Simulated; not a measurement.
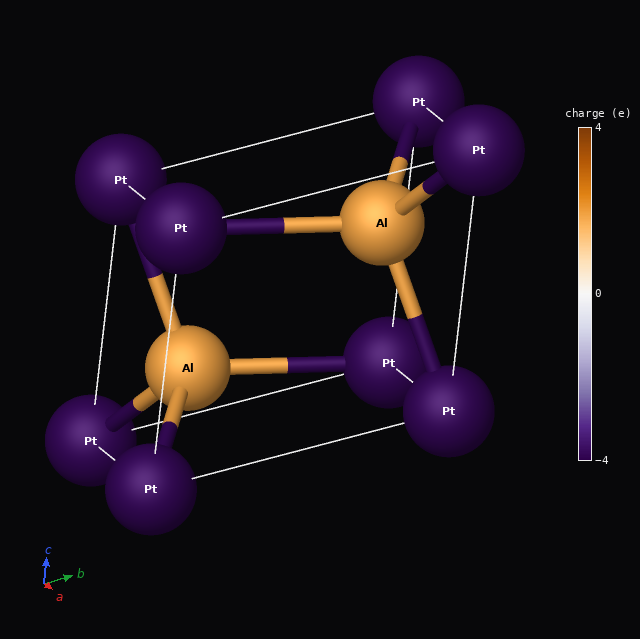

Ball-and-stick drawing of the structure, looking slightly off an axis. Thin lines show the simulation cell, with boundary atoms drawn in all their periodic places. The atoms of this Al$_{2}$Pt cell are coloured by their Bader charge.

The numbers come from DFT, PAW plane waves, PBE, spin-orbit, using a 420 eV plane-wave basis, Brillouin-zone sampling on a 10×10×10 mesh, Fermi-Dirac smearing of 0.033 eV, no moments seeded, so the run stays non-magnetic, spinor wavefunctions.

Interpret the colouring.

Answer. Most positive: Al; most negative: Pt. Charges: about Al +1.9 e; Pt -3.8 e.

The model is a structure as deposited in the Crystallography Open Database, scaled to 98.8 % of the listed volume; its atoms and cell weren't optimised. It was run through an electronic-structure code as a DFT input.

Run time: the run behind this (3 atoms in its input) took 18 s of wall time on 2 threads (processor not recorded). The program was a development build.
